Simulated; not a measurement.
System: Ta, space group Fm-3m (No. 225).

The cell holds 1 atoms.

Computed with an electronic-structure code: volume and cell lengths of one structure relaxed by several density functionals; plane waves with PAW datasets, Γ-centred k mesh. All runs: no spin polarisation.

occupations Gaussian; smearing width 0.1 eV.

The space group named is that of the starting cell.

What does the calculation give for the volume by functional? The cases: PBE+D3(BJ); LDA; PBE.

LDA gives 17.74 Å³/atom, PBE+D3(BJ) 18.28 Å³/atom and PBE 18.83 Å³/atom.

```json
{"functional": "PBE+D3(BJ)", "volume (Å³/atom)": "18.28"}
{"functional": "LDA", "volume (Å³/atom)": "17.74"}
{"functional": "PBE", "volume (Å³/atom)": "18.83"}
```

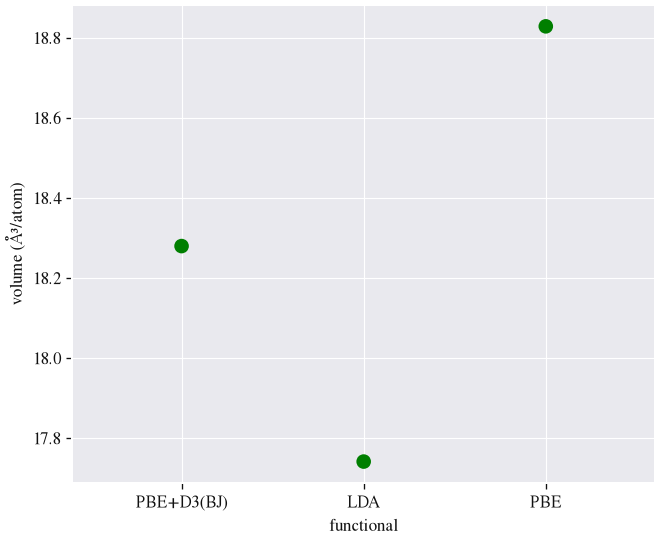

Time and hardware: 3 of the runs behind this took 11 to 17 s of wall time each, on one thread of Arm Neoverse V1 or Intel Xeon Platinum 8259CL (Skylake/Cascade Lake). The hosts were shared, and the program was a development build.
